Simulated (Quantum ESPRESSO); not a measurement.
# W: 7 runs along one coordinate

System: W (Im-3m, 1 atom in the cell).
Method: Kohn-Sham DFT of a periodic cell, PBE with D3(BJ), PseudoDojo 0.4.1 SR PBE standard, no spin polarisation (Quantum ESPRESSO 7.5).

The 7 runs differ only in the geometry, by an even scaling of the cell at fixed fractional positions. The structure derives from an entry of the Crystallography Open Database.

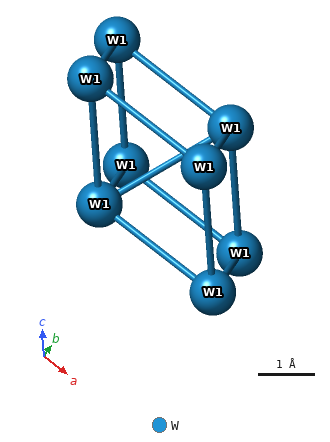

Figure 1. The structure of run 4 (ball-and-stick view of the cell of the calculation, seen slightly off an axis; atoms are numbered from 1 in the order of the input).

**Input of run 4**
```
&CONTROL
  calculation = 'scf'
  prefix = 'pwscf'
  outdir = './tmp'
  pseudo_dir = './pseudo'
  tprnfor = .true.
  tstress = .true.
  disk_io = 'nowf'
/
&SYSTEM
  ibrav = 0
  nat = 1
  ntyp = 1
  ecutwfc = 74
  nbnd = 13
  occupations = 'smearing'
  smearing = 'fd'
  degauss = 0.00367493
  vdw_corr = 'grimme-d3'
  dftd3_version = 4
/
&ELECTRONS
  conv_thr = 2d-10
  electron_maxstep = 120
  mixing_beta = 0.5
/
ATOMIC_SPECIES
W    183.8400 W.upf
CELL_PARAMETERS angstrom
  -1.5823450000    1.5823450000    1.5823450000
   1.5823450000   -1.5823450000    1.5823450000
   1.5823450000    1.5823450000   -1.5823450000
ATOMIC_POSITIONS crystal
W      0.0000000000    0.0000000000    0.0000000000
K_POINTS automatic
12 12 12 0 0 0
```

Command:
```bash
OMP_NUM_THREADS=1 pw.x -in pw.in > pw.out
```

Run 2 differs from it as follows:
```diff
-  -1.5823450000    1.5823450000    1.5823450000
-   1.5823450000   -1.5823450000    1.5823450000
-   1.5823450000    1.5823450000   -1.5823450000
+  -1.5609593379    1.5609593379    1.5609593379
+   1.5609593379   -1.5609593379    1.5609593379
+   1.5609593379    1.5609593379   -1.5609593379
```

**Results, with one run withheld**

```tsv
run	volume per atom (Å³)	free energy per atom, from the lowest run given (meV)	pressure (GPa)
1	14.897	63.32	22.03
2	15.214	?	?
3	15.531	6.98	6.77
4	15.848	0.00	0.16
5	16.165	5.56	−5.83
6	16.482	22.43	−11.27
7	16.798	49.56	−16.20
```

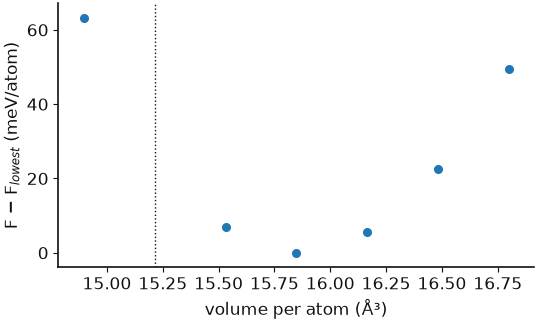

Figure 2. Free energy per atom of the runs given; the dotted line marks run 2.

Fit the runs given and predict run 2.

A cubic polynomial in V^(−2/3) (the Birch–Murnaghan form), fitted to the 6 runs given, misses them by at most 0.02 meV per atom. With x = V^(−2/3) − 0.15793 Å⁻², it reads F = 0.32918 − 1332.7 x + 1.3954e+06 x² − 1.3764e+06 x³ (meV per atom). At run 2 it gives 27.62 meV per atom, and the run itself gives 27.58. The slope of the fit gives a pressure −dF/dV of 14.12 GPa there, and the run prints 14.03 GPa. The two needn't agree exactly: the fit is approximate, and the printed stress is taken on a finite basis. The fit has its minimum at 15.861 Å³ per atom, where V d²F/dV² gives 314 GPa: the bulk modulus at this level, since symmetry fixes the shape and the positions.

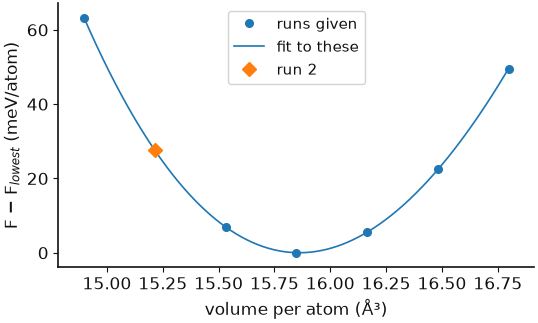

Figure 3. The fit and the withheld run.

**Some lines of the output (run 2)**
```
[...]
     unit-cell volume          =     102.6671 (a.u.)^3
     number of k points=    72  Fermi-Dirac smearing, width (Ry)=  0.0037
     total energy              =    -151.74580575 Ry
     total energy              =    -151.74900141 Ry
     total energy              =    -151.74925935 Ry
     total energy              =    -151.74927293 Ry
     total energy              =    -151.74927475 Ry
     total energy              =    -151.74927483 Ry
     the Fermi energy is    23.5649 ev
!    total energy              =    -151.74927483 Ry
     The total energy is F=E-TS. E is the sum of the following terms:
     Computing stress (Cartesian axis) and pressure
          total   stress  (Ry/bohr**3)                   (kbar)     P=      140.30
```

Notes: Spin–orbit coupling is left out, which matters for W.

Run times: 7 timed runs behind this (PBE+D3(BJ) single point) took 16 to 17 s of wall time each (median 17 s), on one thread of Arm Neoverse V1. The hosts were shared with other jobs.
